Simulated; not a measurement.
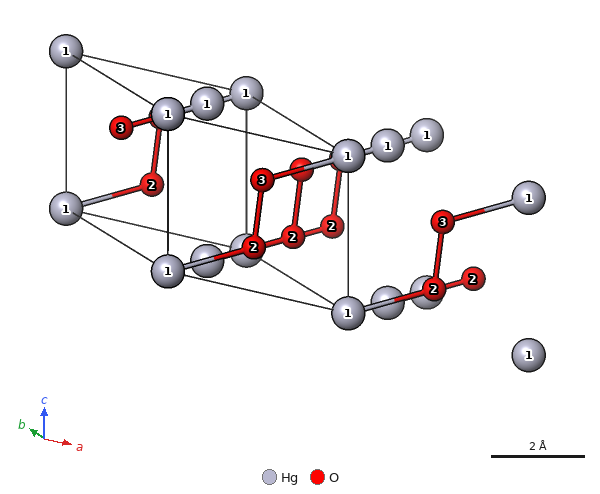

This is a symmetric starting cell of HgO₂. Style: ball-and-stick. Shown: the conventional cell (2 times the calculation's cell), repeated 2 × 1 × 1 with one cell outlined, slightly off an axis. Lengths and directions refer to the drawn axes.

Method: DFT PBEsol, scalar-relativistic, plane waves, PAW. Settings: plane-wave cutoff 420 eV; k-point mesh 10 × 10 × 10; occupations gaussian; smearing width 0.05 eV; no spin polarisation.

Now this is done to it. The cell is strained by +7.8 % along [3 0 −2], +5.6 % along b, −1.7 % roughly along [1 0 2] (volume +11.9 %) and the O atoms are displaced by 0.08 Å relative to the cell: O2 0.08 Å along +a. No relaxation follows. The starting cell wasn't computed here and needn't be at equilibrium, so the pressure needn't be due to the change alone.

Input file:
```yaml
crystal:
  lattice:
    - [2.373720902, -2.88300352, -0.0804636]
    - [2.373720902, 2.88300352, -0.0804636]
    - [-1.303003935, 0.0, 3.3754339041]
  atoms:
    - { symbol: Hg, position: [0.0, 0.0, 0.0] }
    - { symbol: O, position: [0.492537903, 0.492537903, 0.2804091935] }
    - { symbol: O, position: [0.507462097, 0.507462097, 0.7195908065] }
basis:
  ecutwfc: 420
kpoints:
  mp_grid: { grid: [10, 10, 10] }
hamiltonian:
  xc: pbesol
scf:
  occupations: { method: gaussian, width: 0.05 }
output:
  forces: true
  stress: true
  eigenvalues: true
  write_density: true
  write_potential: true
  elf: true
  volumetric_format: npy
```

Command:
```bash
dft run input.yaml --threads 1 --pin off --max-ram 1331MiB --backend cpu --events-out ev --progress --plain --runs-dir out
```

**What does the calculation give for the changed structure?**

The pressure is −6.1 GPa (not all of it need come from the change, since the unchanged cell can be under pressure at this level too). The principal stresses (compression positive) are 5.8 GPa along c, −5.7 GPa along b, −18.5 GPa along [2 0 1]. The largest forces, 3.2 eV/Å, act on O2 and O3; on O2 it points along [−1 0 1]. The forces mostly point back along the displacements (cosine −0.88). Among the bonded contacts that change: Hg–O 2.042 → 2.155 Å, O–O 1.494 → 1.563 Å. The space group stays C2/m (No. 12).

The changed structure in the same view:

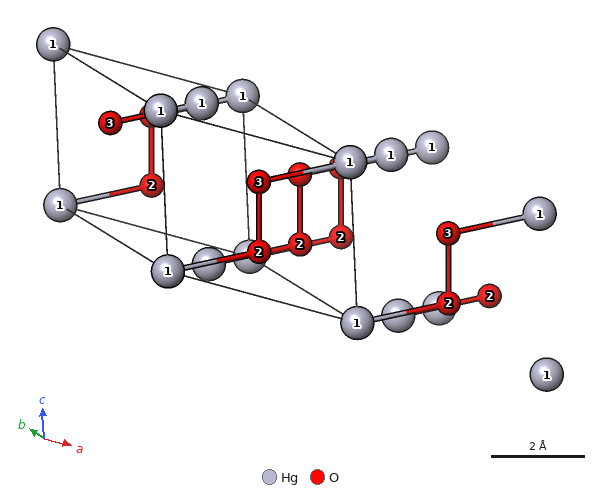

The PBEsol single point behind this (3 atoms in its input) took 30 s on one thread (processor not recorded). The program was a development build.
